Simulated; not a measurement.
The input:

```yaml
crystal:
  lattice:
    - [1.3792149729, 0.7962901359, 4.4952460509]
    - [-1.3792149729, 0.7962901359, 4.4952460509]
    - [0.0, -1.5925802718, 4.4952460509]
  atoms:
    - { symbol: Pd, position: [0.0, 0.0, 0.0] }
    - { symbol: Rh, position: [0.5, 0.5, 0.5] }
kpoints:
  mp_grid: { grid: [11, 11, 11] }
  band_path:
    path: [[0.0, 0.0, 0.0], [0.5, 0.0, 0.0], [0.5, 0.187585838, -0.187585838]]
    npoints: 12
scf:
  occupations: { method: fermi_dirac, width: 0.05 }
hamiltonian:
  xc: lda
  pseudopotentials: { kind: all_electron, lapw: { basis_error: 0.001 } }
output:
  forces: true
  stress: true
  eigenvalues: true
```

System: RhPd, space group R-3m (No. 166), 2 atoms in the primitive cell.

Computed with an electronic-structure code: LDA, all-electron LAPW, no spin polarisation, no spin-orbit coupling, 11×11×11 k mesh, Fermi-Dirac smearing of 0.05 eV.

What will the band structure look like? The path is Γ–L–B1.

A metal: 2 bands cross the Fermi level along this path. Bands cross the Fermi level on every line of the path. At L the nearest levels lie 0.18 eV below and 0.71 eV above the Fermi level.

With so many states at the Fermi level a magnetic or distorted state may lie lower. The cell is at −17 GPa in this functional. The cell comes from a database of computed structures, and whether it is the stable form of this composition wasn't checked. Bands are joined in order of energy, so crossings between the computed points show as kinks or gaps. In reduced coordinates of the cell that was run, L is (0.5, 0, 0) and B1 is (0.5, 0.188, −0.188).

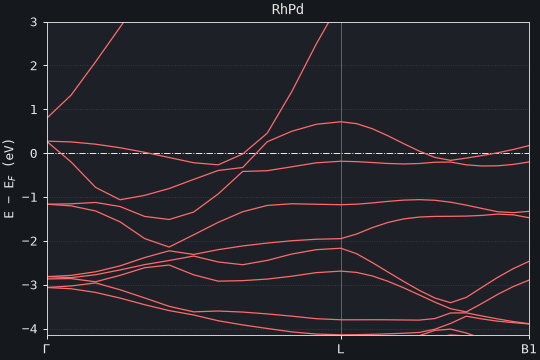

Band structure. Energies are counted from the Fermi level.

Time and hardware: the LDA band structure behind this (2 atoms in its input) took 1.9 min on one thread of Intel Xeon at 2.5 GHz (Skylake/Cascade Lake), with a peak memory of 0.64 GiB. The command was `dft run input.yaml --threads 1 --pin off --max-ram 3072MiB --backend cpu --events-out ev --progress --plain --runs-dir out`. The host was shared with other jobs. The program was a development build.
